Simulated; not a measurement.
## H: a changed input and its effect

System: H (P1, 8 atoms in the cell).
Method of run A: DFT, PBE, paw_fr, spin-orbit coupling.

The structure derives from a Materials Project entry. Text and figures count atoms from 1; the logs count them from 0 in places.

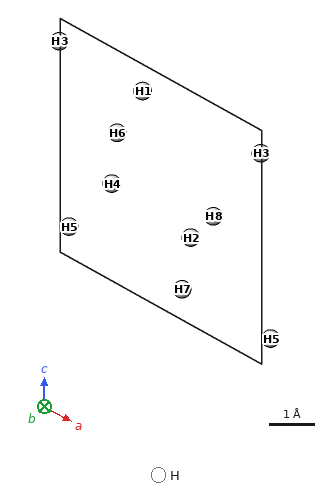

Figure 1. The structure as given in the input (ball-and-stick view of the cell of the calculation, set on other vectors, along the b axis; atoms are numbered from 1 in the order of the input).

Input file, run A:
```yaml
crystal:
  lattice:
    - [3.8527557869, -3.7546872454, -0.1715979811]
    - [3.7209298036, 3.6228612621, 0.0189968662]
    - [-3.8808601857, 0.1833382816, 4.682078793]
  atoms:
    - { symbol: H, position: [0.472176405, 0.4088466467, 0.8854881807] }
    - { symbol: H, position: [0.1052489387, 0.6479579282, 0.3729151276] }
    - { symbol: H, position: [1.0069579269, 0.9957299917, 0.9003820083] }
    - { symbol: H, position: [0.6671727572, 0.2558057113, 0.4159471312] }
    - { symbol: H, position: [-0.0434955624, 0.0444184542, 0.1306784374] }
    - { symbol: H, position: [0.8860122388, 0.2823485162, 0.646115091] }
    - { symbol: H, position: [0.6041251927, 0.6049258412, 0.1309526649] }
    - { symbol: H, position: [0.301802103, 0.7599669105, 0.5175213588] }
basis:
  ecutwfc: 420
kpoints:
  mp_grid: { grid: [6, 6, 6] }
hamiltonian:
  xc: pbe
  pseudopotentials: { kind: paw_fr }
scf:
  occupations: { method: gaussian, width: 0.05 }
output:
  forces: true
  eigenvalues: true
  stress: true
magnetization:
  noncollinear: true
  spin_orbit: true
```

Launched with:
```bash
dft run input.yaml --threads 1 --pin off --max-ram 2560MiB --backend cpu --events-out ev --progress --plain --runs-dir out
```

Hardware: 1 thread of Arm Neoverse V1, 24 GiB of memory available, shared host.

Output, shortened to warnings, some set-up lines, iterations and results (run A):
```
Basis set: ecut = 420 eV, 2519 PW (Γ), exchange–correlation on 72×72×90 points (8 copies of the dense FFT grid, shifted against one another)
Symmetry: 1 space group operations + 1 with time reversal
k-points: 112 of 216 (time reversal used)
Initial density: superposition of atomic densities (chi_scale 0.1, normalization cell)
[...]
SCF iter   1: F=—  HF=-121.090770 eV  |F-HF|=—  |Δ(HF+E_count)|=         —  Δρ=3.70e-2  dr2=1.80e0  dr2_m=0.00e0 (ungated)  ethr=3.10e-3  |M|=0.00e0 ∫|m|=0.00e0 μB  …
SCF iter   2: F=—  HF=-120.759239 eV  |F-HF|=—  |Δ(HF+E_count)|=   3.32e-1  Δρ=2.39e-2  dr2=7.55e-1  dr2_m=0.00e0 (ungated)  ethr=3.10e-3  |M|=0.00e0 ∫|m|=0.00e0 μB  …
SCF iter   3: F=—  HF=-120.521714 eV  |F-HF|=—  |Δ(HF+E_count)|=   2.38e-1  Δρ=1.97e-3  dr2=4.18e-3  dr2_m=0.00e0 (ungated)  ethr=3.10e-3  |M|=0.00e0 ∫|m|=0.00e0 μB  …
SCF iter   4: F=—  HF=-120.520411 eV  |F-HF|=—  |Δ(HF+E_count)|=   1.30e-3  Δρ=8.60e-4  dr2=1.30e-3  dr2_m=0.00e0 (ungated)  ethr=5.23e-5  |M|=0.00e0 ∫|m|=0.00e0 μB  …
SCF iter   5: F=—  HF=-120.520214 eV  |F-HF|=—  |Δ(HF+E_count)|=   1.97e-4  Δρ=2.79e-4  dr2=1.03e-4  dr2_m=0.00e0 (ungated)  ethr=1.62e-5  |M|=0.00e0 ∫|m|=0.00e0 μB  …
SCF iter   6: F=—  HF=-120.520202 eV  |F-HF|=—  |Δ(HF+E_count)|=   1.17e-5  Δρ=4.55e-5  dr2=1.95e-6  dr2_m=0.00e0 (ungated)  ethr=1.29e-6  |M|=0.00e0 ∫|m|=0.00e0 μB  …
SCF iter   7: F=—  HF=-120.520215 eV  |F-HF|=—  |Δ(HF+E_count)|=   1.30e-5  Δρ=1.02e-5  dr2=1.56e-7  dr2_m=0.00e0 (ungated)  ethr=2.44e-8  |M|=0.00e0 ∫|m|=0.00e0 μB  …
SCF iter   8: F=-120.520215 eV  HF=-120.520215 eV  |F-HF|=3.50e-9  |Δ(HF+E_count)|=   5.18e-9  Δρ=2.19e-6  dr2=4.78e-9  dr2_m=0.00e0 (ungated)  ethr=1.25e-9  |M|=0.00e0 …
SCF 1 converged in 8 iterations: F = -120.520215 eV  dr2 = 4.78e-9
SCF converged after 8 iterations
Magnetization: |M| = 0.0000 μB,  M = (+0.0000, +0.0000, +0.0000) μB
Absolute magnetization: 0.0000 μB (∫|m|)
  site 0: m = (+0.0000, +0.0000, +0.0000) μB, |m| = 0.0000 μB  (R = 0.49 Å)
  site 1: m = (+0.0000, +0.0000, +0.0000) μB, |m| = 0.0000 μB  (R = 0.39 Å)
  site 2: m = (+0.0000, +0.0000, +0.0000) μB, |m| = 0.0000 μB  (R = 0.61 Å)
  site 3: m = (+0.0000, +0.0000, +0.0000) μB, |m| = 0.0000 μB  (R = 0.51 Å)
  site 4: m = (+0.0000, +0.0000, +0.0000) μB, |m| = 0.0000 μB  (R = 0.61 Å)
  site 5: m = (+0.0000, +0.0000, +0.0000) μB, |m| = 0.0000 μB  (R = 0.51 Å)
  site 6: m = (+0.0000, +0.0000, +0.0000) μB, |m| = 0.0000 μB  (R = 0.49 Å)
  site 7: m = (+0.0000, +0.0000, +0.0000) μB, |m| = 0.0000 μB  (R = 0.39 Å)
Free energy (F): -120.520215 eV
Harris-Foulkes:  -120.520215 eV  (|F-HF|=3.50e-9)
Internal energy: -120.520215 eV  (E = F + TS)
E sigma→0 (E₀):  -120.520215 eV
Fermi energy:    -4.273206 eV
--- Per-component energies (eV) ---
  E_band       = -59.774194
  E_kinetic    = 84.599612
  E_local      = -129.729507  (includes V_loc(G=0)·N_el)
  E_nonlocal   = 9.567425
  E_hartree    = 28.910542
  E_xc         = -61.007977
  E_vxc        = -78.362837  (∫ρ·V_xc dr)
  E_paw        = -2.966107  (= ΣΔE_a)
  E_vpaw       = -3.662283  (= ΣTr[D̂ρ^β])
  E_aug_tail   = -0.007528  (compensation charges beyond the density's cutoff)
  E_ewald      = -49.886674
  E_smearing   = -0.000000  (= −TS)
  E_closure    = 0.000000  (closes the sum)
  Σ components = -120.520215   (vs F -120.520215, Δ=0.00e0)
--- Forces (eV/Å), atoms counted from 1 ---
  atom   1  H      1.10080601     1.00378233     4.35695610
  atom   2  H      2.42288835    -1.20416741     2.54116995
  atom   3  H     -2.48384840     1.14190634     2.98214030
  atom   4  H      0.17210821    -2.49684225     3.75628008
  atom   5  H      2.50055595    -1.12325159    -3.00313168
  atom   6  H     -0.19232951     2.45883411    -3.76670800
  atom   7  H     -1.11784780    -0.98304260    -4.36069909
  atom   8  H     -2.40236975     1.20277616    -2.50601792
  max |Σ_I F_I| component: 3.69e-5 eV/Å
--- Stress (GPa, compression-positive) ---
       -5.147237       2.010549      -0.245835
        2.010549      -3.492173       1.274585
       -0.245835       1.274585     -17.149226
  P = ⅓ Tr σ = -8.5962 GPa (-85.962 kbar)
```

For run B the input was changed thus:
```diff
-  pseudopotentials: { kind: paw_fr }
-magnetization:
-  noncollinear: true
-  spin_orbit: true
+  write_density: true
+  write_potential: true
+  elf: true
+  volumetric_format: npy
```

What does this change do to the results?

Spin–orbit coupling is switched off. The total energies belong to different models, so their difference says nothing on which is more stable or more accurate. The SCF takes 6 iterations against 8. On the same kind of shared host run B took about 0.36 times as long. The two runs start from different initial densities, which also moves the count.

Output, shortened to warnings, some set-up lines, iterations and results (run B):
```
Basis set: ecut = 420 eV, 2519 PW (Γ), exchange–correlation on 72×72×90 points (8 copies of the dense FFT grid, shifted against one another)
Symmetry: 1 space group operations
k-points: 112 of 216 (time reversal used)
Initial density: superposition of atomic densities (neutral atoms: chi_scale 0, normalization atom), corrected by the library's trained network
[...]
SCF iter   1: F=—  HF=-120.515148 eV  |F-HF|=—  |Δ(HF+E_count)|=         —  Δρ=2.29e-3  dr2=6.53e-3  ethr=1.77e-3  ⟨swp⟩=5.2  Hψ=7994  notcnv=0  defer=73
SCF iter   2: F=—  HF=-120.518817 eV  |F-HF|=—  |Δ(HF+E_count)|=   3.67e-3  Δρ=1.12e-3  dr2=1.49e-3  ethr=8.16e-5  ⟨swp⟩=2.0  Hψ=2653  notcnv=0  defer=397
SCF iter   3: F=—  HF=-120.520284 eV  |F-HF|=—  |Δ(HF+E_count)|=   1.47e-3  Δρ=7.20e-5  dr2=5.32e-6  ethr=1.87e-5  ⟨swp⟩=2.1  Hψ=1890  notcnv=0  defer=397
SCF iter   4: F=—  HF=-120.520291 eV  |F-HF|=—  |Δ(HF+E_count)|=   6.93e-6  Δρ=1.12e-5  dr2=1.53e-7  ethr=6.65e-8  ⟨swp⟩=2.6  Hψ=1385  notcnv=0  defer=397
SCF iter   5: F=-120.520292 eV  HF=-120.520292 eV  |F-HF|=6.49e-9  |Δ(HF+E_count)|=   2.34e-7  Δρ=2.35e-6  dr2=4.87e-9  ethr=1.92e-9  ⟨swp⟩=2.3  Hψ=1361  notcnv=0  defer=397
SCF iter   6: F=-120.520292 eV  HF=-120.520292 eV  |F-HF|=2.97e-10  |Δ(HF+E_count)|=   7.49e-9  Δρ=6.09e-7  dr2=5.41e-10  ethr=6.09e-11  ⟨swp⟩=8.8  Hψ=7609  notcnv=0
SCF 1 converged in 6 iterations: F = -120.520292 eV  dr2 = 5.41e-10
SCF converged after 6 iterations
Free energy (F): -120.520292 eV
Harris-Foulkes:  -120.520292 eV  (|F-HF|=2.97e-10)
Internal energy: -120.520292 eV  (E = F + TS)
E sigma→0 (E₀):  -120.520292 eV
Fermi energy:    -4.273190 eV
--- Per-component energies (eV) ---
  E_band       = -59.774013
  E_kinetic    = 84.599472
  E_local      = -129.729353  (includes V_loc(G=0)·N_el)
  E_nonlocal   = 9.567309
  E_hartree    = 28.910545
  E_xc         = -61.007952
  E_vxc        = -78.362806  (∫ρ·V_xc dr)
  E_paw        = -2.966110  (= ΣΔE_a)
  E_vpaw       = -3.662255  (= ΣTr[D̂ρ^β])
  E_aug_tail   = -0.007528  (compensation charges beyond the density's cutoff)
  E_ewald      = -49.886674
  E_smearing   = -0.000000  (= −TS)
  E_closure    = 0.000000  (closes the sum)
  Σ components = -120.520292   (vs F -120.520292, Δ=0.00e0)
--- Forces (eV/Å), atoms counted from 1 ---
  atom   1  H      1.10080996     1.00378458     4.35696609
  atom   2  H      2.42294142    -1.20419501     2.54122489
  atom   3  H     -2.48383648     1.14189931     2.98212451
  atom   4  H      0.17210807    -2.49684079     3.75627826
  atom   5  H      2.50056498    -1.12325807    -3.00314263
  atom   6  H     -0.19232846     2.45884259    -3.76671768
  atom   7  H     -1.11784768    -0.98303672    -4.36069157
  atom   8  H     -2.40240169     1.20279320    -2.50604611
  max |Σ_I F_I| component: 1.09e-5 eV/Å
--- Stress (GPa, compression-positive) ---
       -5.147321       2.010564      -0.245882
        2.010564      -3.492235       1.274609
       -0.245882       1.274609     -17.149319
  P = ⅓ Tr σ = -8.5963 GPa (-85.963 kbar)
```

The two runs side by side:

```tsv
quantity	run A	run B
outcome	converged	converged
free energy per atom (eV)	−15.0650	−15.0650
gap on the mesh (eV)	3.78	3.78
net moment of the cell (μB)	0.00	–
absolute moment of the cell (μB)	0.00	–
pressure (GPa)	−8.60	−8.60
largest force (eV/Å)	4.608	4.608
SCF iterations	8	6
irreducible k-points	112	112
plane waves at Γ	2519	2519
wall time (shared host)	49 s	18 s
```
